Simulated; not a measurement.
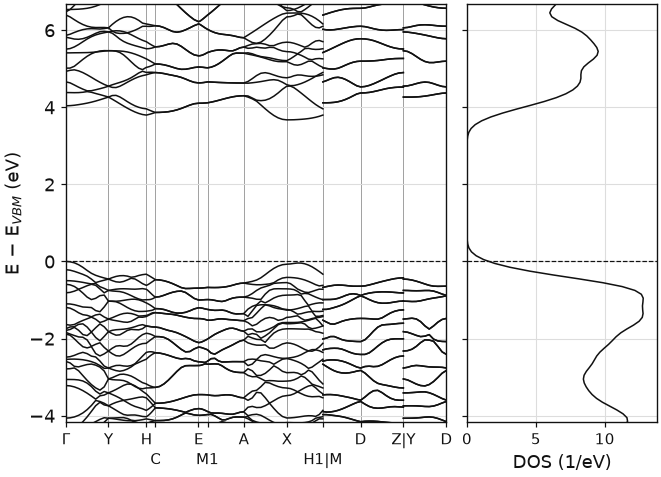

Band structure and density of states. Energies are counted from the top of the valence band. The DOS curve is built from the levels of the k mesh with Gaussians 0.55 eV wide, which also blur the band edges; ripples of that width can come from the mesh.

The input:

```yaml
crystal:
  lattice:
    - [5.1487, 0.0, 0.0]
    - [0.0, 5.2023, 0.0]
    - [-0.8477618041, 0.0, 5.2551587544]
  atoms:
    - { symbol: Zr, position: [0.2762, 0.4603, 0.709] }
    - { symbol: Zr, position: [0.7238, 0.9603, 0.791] }
    - { symbol: Zr, position: [0.7238, 0.5397, 0.291] }
    - { symbol: Zr, position: [0.2762, 0.0397, 0.209] }
    - { symbol: O, position: [0.0694, 0.1685, 0.8463] }
    - { symbol: O, position: [0.9306, 0.6685, 0.6537] }
    - { symbol: O, position: [0.9306, 0.8315, 0.1537] }
    - { symbol: O, position: [0.0694, 0.3315, 0.3463] }
    - { symbol: O, position: [0.449, 0.7441, 0.9792] }
    - { symbol: O, position: [0.551, 0.2441, 0.5208] }
    - { symbol: O, position: [0.551, 0.2559, 0.0208] }
    - { symbol: O, position: [0.449, 0.7559, 0.4792] }
hamiltonian:
  xc: pbe
  pseudopotentials: { kind: paw, source: dft }
kpoints:
  mp_grid: { grid: [5, 5, 5] }
  band_path:
    path:
      - [[0.0, 0.0, 0.0], [0.0, 0.0, 0.5], [-0.433986103, 0.0, 0.5714582014], [-0.5, 0.0, 0.5], [-0.5, 0.5, 0.5], [-0.566013897, 0.5, 0.4285417986], [-0.5, 0.5, 0.0], [-0.5, 0.0, 0.0], [-0.566013897, 0.0, 0.4285417986]]
      - [[-0.433986103, 0.5, 0.5714582014], [0.0, 0.5, 0.5], [0.0, 0.5, 0.0]]
      - [[0.0, 0.0, 0.5], [0.0, 0.5, 0.5]]
    npoints: 10
scf:
  occupations: { method: fermi_dirac, width: 0.05 }
  n_extra_bands: 30
output:
  forces: true
  stress: true
  eigenvalues: true
  fatbands: false
```

System: monoclinic ZrO₂, space group P2_1/c (No. 14), 12 atoms in the cell.

Method: PBE, built-in PAW earlier set, no spin polarisation, no spin-orbit coupling, 5×5×5 k mesh, 930 eV cutoff.

What does the band structure say about the gap?

Answer. A wide-gap semiconductor or insulator. The gap along this path is 3.67 eV, from the valence-band top at Γ to the conduction-band bottom at X; the smallest direct gap, between X and H1, is only slightly larger at 3.72 eV. At X the top valence band lies only 0.07 eV lower.

How much do the top valence band and the lowest conduction band disperse along the path?

Answer. The top valence band spans 0.7 eV and the lowest conduction band 0.9 eV.

What are the direct gaps at Y, E and H?

Answer. The direct gaps are 4.72 eV at Y, 4.79 eV at E and 4.13 eV at H.

How many bands meet at the valence-band top?

Answer. The top valence level at Γ is a single band, not degenerate (spin aside).

LDA, GGA and most meta-GGA functionals understate gaps. The cell is at 5 GPa in this functional. In reduced coordinates of the cell that was run, Y is (0, 0, 0.5), H is (−0.434, 0, 0.571), C is (−0.5, 0, 0.5), E is (−0.5, 0.5, 0.5), M1 is (−0.566, 0.5, 0.429), A is (−0.5, 0.5, 0), X is (−0.5, 0, 0), H1 is (−0.566, 0, 0.429), M is (−0.434, 0.5, 0.571), D is (0, 0.5, 0.5) and Z is (0, 0.5, 0).

The PBE band structure behind this (12 atoms in its input) took 1.9 min (wall time) on 2 threads of Arm Neoverse V1, with a peak memory of 2 GiB. Launch command: `dft run input.yaml --threads 2 --pin off --max-ram 5120MiB --backend cpu --events-out ev --progress --plain --runs-dir out`. The host was shared with other jobs. The program was a development build.
